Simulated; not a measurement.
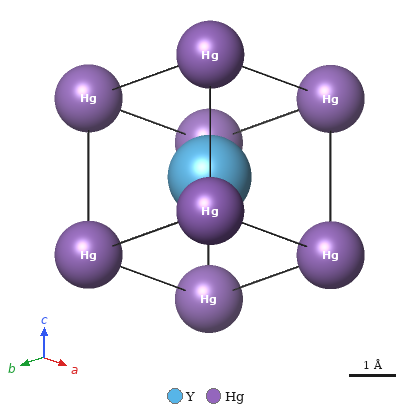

This spheres-only model is shown from a general direction. The frame is the unit cell; atoms at its boundary are shown with their periodic copies. Cell: a = 3.756 Å, b = 3.756 Å, c = 3.682 Å, α = 90.00°, β = 90.00°, γ = 90.00°.

Describe the arrangement of the atoms.

- The formula is YHg.
- Strictly the space group is P4/mmm (No. 123, within 0.01 Å). It is a distorted form of a primitive cubic structure, space group Pm-3m (No. 221) within 0.25 Å: caesium chloride (CsCl, B2) type.
- There are 2 atoms in the cell: 1 Y, 1 Hg.

The structure comes from a structure as deposited in the Crystallography Open Database. The cell was then strained or its atoms displaced on purpose. The program was used for an electronic-structure calculation on it.

At this level of theory the cell isn't at rest (stretched, at -6 GPa), so its distances can differ from those at equilibrium, the more so the softer the solid.

The run behind this (2 atoms in its input) took 16 s on one thread of Arm Neoverse V2, with a peak memory of 0.57 GiB. The host was shared, so the time is rough. The program was a development build.
